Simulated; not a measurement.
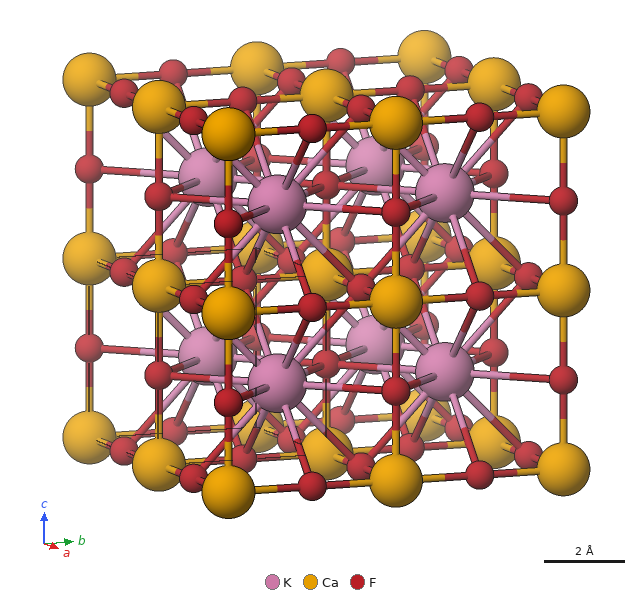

Ball-and-stick drawing of the structure, looking slightly off an axis. One simulation cell is drawn solid; the view covers 2×2×2 cells.

Input used:
```yaml
crystal:
  lattice:
    - [4.54895189, 0.0, 0.0]
    - [0.0, 4.54895189, 0.0]
    - [0.0, 0.0, 4.54895189]
  atoms:
    - { symbol: K, position: [0.5, 0.5, 0.5] }
    - { symbol: Ca, position: [0.0, 0.0, 0.0] }
    - { symbol: F, position: [0.0, 0.5, 0.0] }
    - { symbol: F, position: [0.0, 0.0, 0.5] }
    - { symbol: F, position: [0.5, 0.0, 0.0] }
basis:
  ecutwfc: 420
kpoints:
  mp_grid: { grid: [6, 6, 6] }
hamiltonian:
  xc: pbesol
scf:
  occupations: { method: gaussian, width: 0.05 }
output:
  forces: true
  stress: true
  eigenvalues: true
```

Method used: DFT PBEsol, scalar-relativistic, plane waves, PAW. It ran with a kinetic-energy cutoff of 420 eV, a 6×6×6 k-point grid, Gaussian smearing of 0.05 eV, no spin polarisation.

Q: What is the band gap, if any?

A: An insulator at this level, with a gap of 5.85 eV on the k-mesh (the true edges may lie between mesh points, so the gap can be somewhat smaller).

Q: What pressure does the calculation give for this cell?

A: The computed pressure is -4.0 GPa (stretched: it would shrink).

The model was built from a structure listed in the Materials Project. The cell was then strained or its atoms displaced on purpose. An electronic-structure calculation with the program was run on it.

At this level of theory the cell isn't at rest (stretched, at -4 GPa), so its distances can differ from those at equilibrium, the more so the softer the solid.

Timing: the PBEsol single point behind this (5 atoms in its input) took 2.7 s on one thread (processor not recorded). The program was a development build.
